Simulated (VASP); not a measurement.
Mo₂N (space group R-3m, No. 166): a cell listed in the Materials Project, as set up for an electronic-structure calculation.

Space group R-3m:H (No. 166). a = 2.882 Å, b = 2.882 Å, c = 15.006 Å, α = 90.00°, β = 90.00°, γ = 120.00°

| atom | site | symmetry | x | y | z |
| --- | --- | --- | --- | --- | --- |
| Mo | 6c | 3m | 0.6667 | 0.3333 | 0.0904 |
| N | 3a | -3m | 0.0000 | 0.0000 | 0.0000 |

Describe the stacking along c, with columns A (0, 0), B (1/3, 2/3), C (2/3, 1/3) of the hexagonal mesh.

N(A) – Mo(C) – Mo(A) – N(C) – Mo(B) – Mo(C) – N(B) – Mo(A) – Mo(B) (nine layers in 15.01 Å).

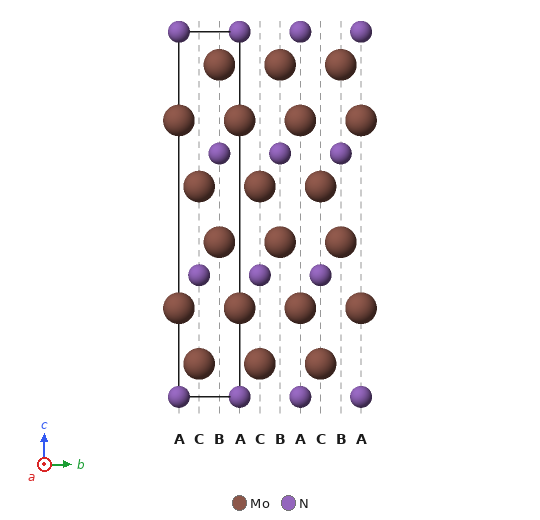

The picture looks along a close-packed row of the hexagonal mesh; c points upwards. The dashed lines mark the three columns A (0, 0), B (1/3, 2/3) and C (2/3, 1/3). The sequence starts with the first layer at or above the cell's origin.

Time and hardware: the PBEsol single point behind this (3 atoms in its input) took 2.4 min on one MPI rank of Intel Xeon 6975P-C (Granite Rapids). Launch command: `mpirun -np 1 vasp_std > vasp.out`. The host was shared, so the time is rough.
